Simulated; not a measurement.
## What a change does: single-point calculation on PtSe2

System: PtSe2 (C2/m, 3 atoms in the cell).
Method of the first run: DFT PBEsol+D3(BJ), scalar-relativistic, plane waves, PAW, PAW set soft_1, no spin polarisation.

The structure derives from an entry of the Crystallography Open Database. Text and figures count atoms from 1; the logs count them from 0 in places.

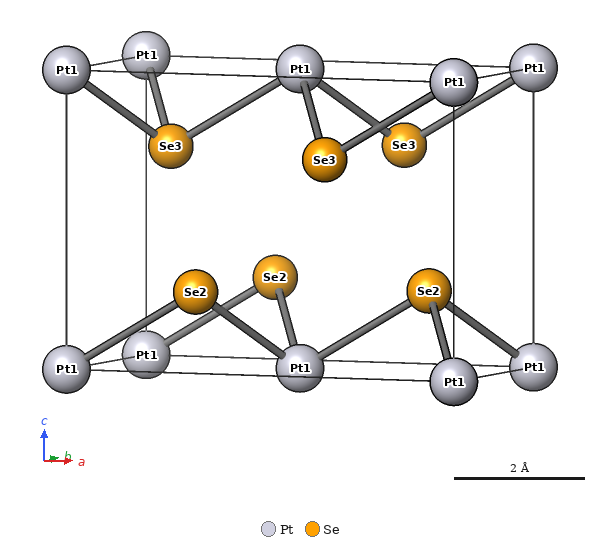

**Figure 1.** The structure (ball-and-stick view of the cell 2 times as large as that of the calculation, set on its symmetry axes, seen at an oblique angle; atoms are numbered from 1 in the order of the input). Near neighbours in the crystal (not all of them lie inside the picture): Pt has 6 Se at 2.30 to 2.50 Å; Se has 3 Pt at 2.30 to 2.50 Å.

## The input, the first run
```yaml
crystal:
  lattice:
    - [3.1780349139, 0.0, 0.0]
    - [-1.589017457, 3.2379517289, 0.0]
    - [0.0, 0.0, 4.6296715343]
  atoms:
    - { symbol: Pt, position: [0.0, 0.0, 0.0] }
    - { symbol: Se, position: [0.3333333333, 0.6666666667, 0.2721511594] }
    - { symbol: Se, position: [0.6666666667, 0.3333333333, 0.7278488406] }
basis:
  ecutwfc: 420
kpoints:
  mp_grid: { grid: [12, 12, 8] }
hamiltonian:
  xc: pbesol
  pseudopotentials: { kind: paw, paw: { folder: soft_1 } }
  dispersion: d3bj
scf:
  occupations: { method: gaussian, width: 0.15 }
output:
  forces: true
  stress: true
  eigenvalues: true
```

Launched with:
```bash
dft run input.yaml --threads 1 --pin off --max-ram 2048MiB --backend cpu --events-out ev --progress --plain --runs-dir out
```

Hardware: 1 thread of Arm Neoverse V1, 24 GiB of memory available, shared host.

## Output, shortened to warnings, some set-up lines, iterations and results (the first run)
```
Warning: [file] the record states the generating functional pbe (its physics header spells it `PBE`), which answers neither for hamiltonian.xc's functional nor for the pbesol family's — results may be inconsistent (PPs are generated against a specific XC)
Warning: [file] the record states the generating functional pbe (its physics header spells it `PBE`), which answers neither for hamiltonian.xc's functional nor for the pbesol family's — results may be inconsistent (PPs are generated against a specific XC)
Basis set: ecut = 420 eV, 933 PW (Γ), exchange–correlation on 48×50×64 points (8 copies of the dense FFT grid, shifted against one another)
Symmetry: 4 space group operations
k-points: 320 of 1152
Initial density: superposition of atomic densities (chi_scale 0.1, normalization cell, long waves kept (reshape's long-wave potential 0.01 eV rms))
[...]
SCF iter   1: F=—  HF=-23235.085737 eV  |F-HF|=—  |Δ(HF+E_count)|=         —  Δρ=5.48e-2  dr2=6.77e-1  ethr=3.10e-3  ⟨swp⟩=5.1  Hψ=35608  notcnv=0
SCF iter   2: F=—  HF=-23234.947618 eV  |F-HF|=—  |Δ(HF+E_count)|=   1.38e-1  Δρ=2.80e-2  dr2=1.92e-1  ethr=1.35e-3  ⟨swp⟩=2.0  Hψ=13498  notcnv=0  defer=194
SCF iter   3: F=—  HF=-23234.908346 eV  |F-HF|=—  |Δ(HF+E_count)|=   3.93e-2  Δρ=7.94e-3  dr2=3.14e-2  ethr=3.84e-4  ⟨swp⟩=2.3  Hψ=11745  notcnv=0  defer=194
SCF iter   4: F=—  HF=-23234.901762 eV  |F-HF|=—  |Δ(HF+E_count)|=   6.58e-3  Δρ=1.57e-3  dr2=2.69e-3  ethr=6.29e-5  ⟨swp⟩=2.1  Hψ=17527  notcnv=0  defer=194
SCF iter   5: F=—  HF=-23234.900879 eV  |F-HF|=—  |Δ(HF+E_count)|=   8.84e-4  Δρ=1.00e-3  dr2=7.63e-4  ethr=5.38e-6  ⟨swp⟩=2.0  Hψ=16131  notcnv=0  defer=194
SCF iter   6: F=—  HF=-23234.900735 eV  |F-HF|=—  |Δ(HF+E_count)|=   1.44e-4  Δρ=2.63e-4  dr2=6.29e-5  ethr=1.53e-6  ⟨swp⟩=2.0  Hψ=12336  notcnv=0  defer=194
SCF iter   7: F=—  HF=-23234.900724 eV  |F-HF|=—  |Δ(HF+E_count)|=   1.04e-5  Δρ=6.18e-5  dr2=2.79e-6  ethr=1.26e-7  ⟨swp⟩=2.0  Hψ=13135  notcnv=0  defer=194
SCF iter   8: F=—  HF=-23234.900724 eV  |F-HF|=—  |Δ(HF+E_count)|=   7.97e-8  Δρ=2.04e-5  dr2=3.00e-7  ethr=5.58e-9  ⟨swp⟩=2.4  Hψ=15594  notcnv=0  defer=194
SCF iter   9: F=-23234.900724 eV  HF=-23234.900724 eV  |F-HF|=5.24e-9  |Δ(HF+E_count)|=   7.79e-9  Δρ=7.27e-6  dr2=2.02e-8  ethr=2.00e-10  ⟨swp⟩=7.7  Hψ=44663  notcnv=0
SCF 1 converged in 9 iterations: F = -23234.900724 eV  dr2 = 2.02e-8
SCF converged after 9 iterations
Free energy (F): -23234.900724 eV
Harris-Foulkes:  -23234.900724 eV  (|F-HF|=5.24e-9)
Internal energy: -23234.889994 eV  (E = F + TS)
E sigma→0 (E₀):  -23234.895359 eV
Entropy (-TS):   -0.010731 eV (-3.577 meV/atom)
Fermi energy:    18.108079 eV
--- Per-component energies (eV) ---
  E_band       = -757.282125
  E_kinetic    = 837.303723
  E_local      = -6162.506166  (includes V_loc(G=0)·N_el)
  E_nonlocal   = -496.937031
  E_hartree    = 3113.413888
  E_xc         = -408.277473
  E_vxc        = -462.276671  (∫ρ·V_xc dr)
  E_paw        = -13519.461416  (= ΣΔE_a)
  E_vpaw       = -699.694487  (= ΣTr[D̂ρ^β])
  E_aug_tail   = 0.000390  (compensation charges beyond the density's cutoff)
  E_ewald      = -6599.081969
  E_disp       = -1.647875  (pairwise vdW)
  E_core_change = 2.303935  (= ΣΔE_core)
  E_smearing   = -0.010731  (= −TS)
  E_closure    = 0.000000  (closes the sum)
  Σ components = -23234.900724   (vs F -23234.900724, Δ=0.00e0)
--- Forces (eV/Å), atoms counted from 1 ---
  atom   1  Pt    -0.00000000     0.00000000     0.00000000
  atom   2  Se     0.00000000    -1.64935018     2.81025280
  atom   3  Se    -0.00000000     1.64935018    -2.81025280
  max |Σ_I F_I| component: 0.00e0 eV/Å
--- Stress (GPa, compression-positive) ---
       66.650100       0.000000       0.000000
        0.000000      29.219166     -19.614934
        0.000000     -19.614941      31.708950
  P = ⅓ Tr σ = 42.5261 GPa (425.261 kbar)
```

The second run used a changed input.

## The two runs side by side

| quantity | the first run | the second run |
| --- | --- | --- |
| outcome | converged | converged |
| free energy per atom (eV) | −7744.9669 | −7745.0888 |
| energy per atom, smearing taken to zero (eV) | −7744.9651 | −7745.0864 |
| gap on the mesh (eV) | 0.00 | 0.00 |
| pressure (GPa) | 42.53 | 23.36 |
| volume per atom (Å³) | 15.88 | 17.07 |
| largest force (eV/Å) | 3.259 | 2.250 |
| SCF iterations | 9 | 9 |
| irreducible k-points | 320 | 320 |
| plane waves at Γ | 933 | 1017 |
| wall time (shared host) | 24 s | 25 s |

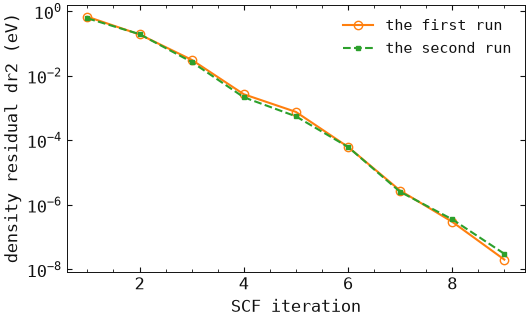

**Figure 2.** Convergence of the two runs: density residual dr2 against the SCF iteration. The first run takes 9 iterations in all, and the second run takes 9.

Which change of the input explains these differences?

The change (lines with − go, lines with + come):
```diff
-    - [-1.589017457, 3.2379517289, 0.0]
+    - [-1.589017457, 3.4807981086, 0.0]
```

With the same functional and potentials, the second run lies 121.9 meV per atom lower. The pressure goes from 42.53 to 23.36 GPa. The largest force goes from 3.259 to 2.250 eV/Å. The volume per atom goes from 15.88 to 17.07 Å³. The number of SCF iterations is the same. The plane waves at Γ go from 933 to 1017.

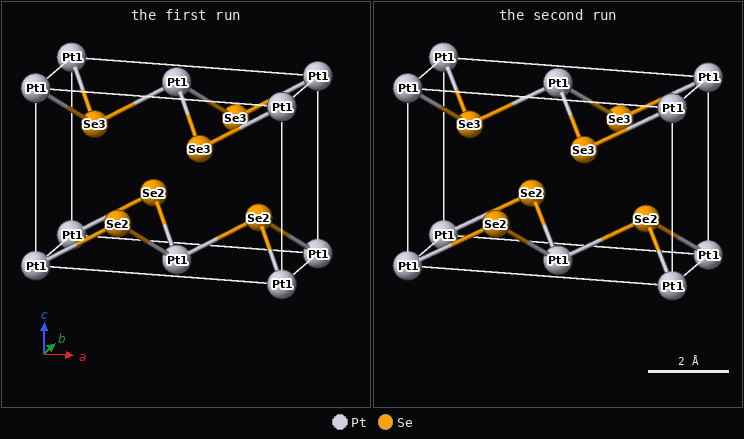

**Figure 3.** The two input geometries at one scale (ball-and-stick view of the cell 2 times as large as that of the calculation, set on its symmetry axes, seen slightly off an axis). The atoms keep their places relative to the cell (all moves are under 0.005 Å). The drawn cell changes as follows: a 6.476 → 6.962 Å (+7.5 %), b stays at 3.178 Å, c stays at 4.630 Å; the volume changes by +7.5 %. Among the contacts that change: Pt1–Se2 2.499 → 2.641 Å.

## Output, shortened to warnings, some set-up lines, iterations and results (the second run)
```
Warning: [file] the record states the generating functional pbe (its physics header spells it `PBE`), which answers neither for hamiltonian.xc's functional nor for the pbesol family's — results may be inconsistent (PPs are generated against a specific XC)
Warning: [file] the record states the generating functional pbe (its physics header spells it `PBE`), which answers neither for hamiltonian.xc's functional nor for the pbesol family's — results may be inconsistent (PPs are generated against a specific XC)
Basis set: ecut = 420 eV, 1017 PW (Γ), exchange–correlation on 48×54×64 points (8 copies of the dense FFT grid, shifted against one another)
Symmetry: 4 space group operations
k-points: 320 of 1152
Initial density: superposition of atomic densities (chi_scale 0.1, normalization cell, long waves kept (reshape's long-wave potential 0.01 eV rms))
[...]
SCF iter   1: F=—  HF=-23235.444947 eV  |F-HF|=—  |Δ(HF+E_count)|=         —  Δρ=4.93e-2  dr2=6.06e-1  ethr=3.10e-3  ⟨swp⟩=5.1  Hψ=35596  notcnv=0
SCF iter   2: F=—  HF=-23235.320385 eV  |F-HF|=—  |Δ(HF+E_count)|=   1.25e-1  Δρ=2.56e-2  dr2=1.96e-1  ethr=1.21e-3  ⟨swp⟩=2.0  Hψ=13506  notcnv=0  defer=168
SCF iter   3: F=—  HF=-23235.273759 eV  |F-HF|=—  |Δ(HF+E_count)|=   4.66e-2  Δρ=7.19e-3  dr2=2.70e-2  ethr=3.91e-4  ⟨swp⟩=2.3  Hψ=12320  notcnv=0  defer=168
SCF iter   4: F=—  HF=-23235.267205 eV  |F-HF|=—  |Δ(HF+E_count)|=   6.55e-3  Δρ=1.43e-3  dr2=2.17e-3  ethr=5.39e-5  ⟨swp⟩=2.2  Hψ=17417  notcnv=0  defer=168
SCF iter   5: F=—  HF=-23235.266666 eV  |F-HF|=—  |Δ(HF+E_count)|=   5.39e-4  Δρ=8.09e-4  dr2=5.56e-4  ethr=4.33e-6  ⟨swp⟩=2.0  Hψ=16150  notcnv=0  defer=168
SCF iter   6: F=—  HF=-23235.266490 eV  |F-HF|=—  |Δ(HF+E_count)|=   1.76e-4  Δρ=2.62e-4  dr2=6.27e-5  ethr=1.11e-6  ⟨swp⟩=2.0  Hψ=16154  notcnv=0  defer=168
SCF iter   7: F=—  HF=-23235.266478 eV  |F-HF|=—  |Δ(HF+E_count)|=   1.26e-5  Δρ=5.90e-5  dr2=2.55e-6  ethr=1.25e-7  ⟨swp⟩=2.0  Hψ=13065  notcnv=0  defer=168
SCF iter   8: F=—  HF=-23235.266478 eV  |F-HF|=—  |Δ(HF+E_count)|=   9.57e-9  Δρ=2.01e-5  dr2=3.58e-7  ethr=5.10e-9  ⟨swp⟩=2.8  Hψ=16644  notcnv=0  defer=168
SCF iter   9: F=-23235.266478 eV  HF=-23235.266478 eV  |F-HF|=2.17e-8  |Δ(HF+E_count)|=   3.68e-9  Δρ=7.58e-6  dr2=3.06e-8  ethr=2.00e-10  ⟨swp⟩=7.4  Hψ=44245  notcnv=0
SCF 1 converged in 9 iterations: F = -23235.266478 eV  dr2 = 3.06e-8
SCF converged after 9 iterations
Free energy (F): -23235.266478 eV
Harris-Foulkes:  -23235.266478 eV  (|F-HF|=2.17e-8)
Internal energy: -23235.251776 eV  (E = F + TS)
E sigma→0 (E₀):  -23235.259127 eV
Entropy (-TS):   -0.014701 eV (-4.900 meV/atom)
Fermi energy:    16.215644 eV
--- Per-component energies (eV) ---
  E_band       = -828.704478
  E_kinetic    = 830.255897
  E_local      = -6392.910341  (includes V_loc(G=0)·N_el)
  E_nonlocal   = -496.783765
  E_hartree    = 3194.620759
  E_xc         = -405.306044
  E_vxc        = -458.379944  (∫ρ·V_xc dr)
  E_paw        = -13519.524229  (= ΣΔE_a)
  E_vpaw       = -700.128999  (= ΣTr[D̂ρ^β])
  E_aug_tail   = 0.000363  (compensation charges beyond the density's cutoff)
  E_ewald      = -6446.377929
  E_disp       = -1.530421  (pairwise vdW)
  E_core_change = 2.303935  (= ΣΔE_core)
  E_smearing   = -0.014701  (= −TS)
  E_closure    = 0.000000  (closes the sum)
  Σ components = -23235.266478   (vs F -23235.266478, Δ=0.00e0)
--- Forces (eV/Å), atoms counted from 1 ---
  atom   1  Pt     0.00000000     0.00000000     0.00000000
  atom   2  Se     0.00000000    -1.48622680     1.68891134
  atom   3  Se    -0.00000000     1.48622680    -1.68891134
  max |Σ_I F_I| component: 0.00e0 eV/Å
--- Stress (GPa, compression-positive) ---
       45.951686       0.000000       0.000000
        0.000000       5.871443     -16.996414
        0.000000     -16.996419      18.251529
  P = ⅓ Tr σ = 23.3582 GPa (233.582 kbar)
```

For both runs: Warnings: the PAW datasets were made with another functional. Spin–orbit coupling is left out, which matters for Pt.
